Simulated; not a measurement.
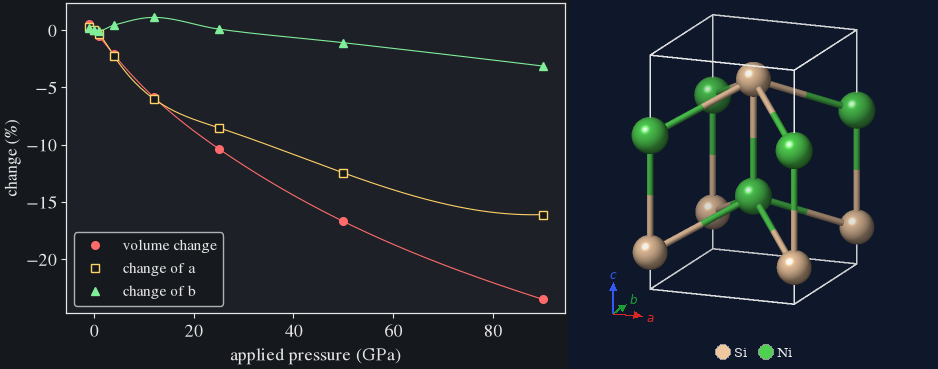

Plotted: volume change, change of a and change of b against applied pressure for SiNi, space group Pmmn (No. 59). The conventional cell is drawn beside the plot.

The given structure:
```
CELL_PARAMETERS angstrom
2.99480 0.00000 0.00000
0.00000 3.23460 0.00000
0.00000 0.00000 4.67250
ATOMIC_POSITIONS crystal
Si 0.50000 0.50000 0.84260
Si 0.00000 0.00000 0.15740
Ni 0.50000 0.50000 0.34330
Ni 0.00000 0.00000 0.65670
```

How it was computed, with an electronic-structure code: volume, enthalpy and cell of a crystal along a series of hydrostatic pressures at zero temperature, keeping its symmetry; changes are against the given cell; the k mesh follows the cell and the gap; plane waves with PAW datasets, Γ-centred k mesh. Level: PBEsol, no spin polarisation.

wave cutoff 420 eV; occupations Gaussian; k mesh at zero pressure 14×12×10; smearing width at zero pressure 0.1 eV.

Q: How does the volume change vary with applied pressure?

A: It falls from 0.54 % at applied pressure −1 GPa to −23.52 % at 90 GPa.

Q: What does the change of a do across the range?

A: It falls from 0.29 % at applied pressure −1 GPa to −16.12 % at 90 GPa.

Limits of the calculation: far from the equilibrium volume; no spin polarisation, a magnetic state may lie lower.

Cost: 8 timed runs behind this (inputs of 4 atoms) took 29 s to 4.2 min of wall time each (median 2.3 min), on 1 to 4 threads of Arm Neoverse V1 or Intel Xeon Platinum 8488C (Sapphire Rapids). For example: PBEsol cell relaxation, 29 s on 4 threads. The hosts were shared with other jobs. The program was a development build.
